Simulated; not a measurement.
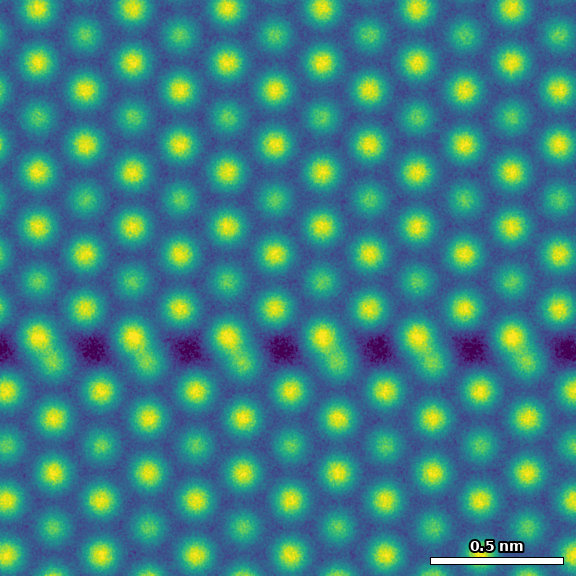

Integrated-DPC-like image of MgCl2 (P-3m1, No. 164) along [001]. Simulated as the projected potential of neutral atoms (B = 0.8 Å²) blurred by a 0.77 Å probe, the thin-sample limit of integrated differential phase contrast. The display is stretched by a gamma of 0.65; percentages refer to the linear signal. Shot noise was added.

One planar defect was built into the perfect crystal by geometry alone, without relaxation. Host structure: coordinates from a relaxation with DFT PBEsol, scalar-relativistic, plane waves, PAW.

Where does the periodic pattern break, and how?

Answer. A planar fault (a stacking fault or antiphase boundary) runs horizontally about 13 Å below the top edge. The part above it is shifted along the boundary by 1/3 of the 3.62 Å repeat of the rows (1.2 Å to the right, the same as 2.4 Å to the left); both parts keep the same orientation.

Cost: the PBEsol cell relaxation behind this (3 atoms in its input) took 16 s on 4 threads (processor not recorded). The command was `dft run input.yaml --threads 4 --pin off --max-ram 4096MiB --backend cpu --events-out ev --progress --plain --runs-dir out`. The program was a development build.
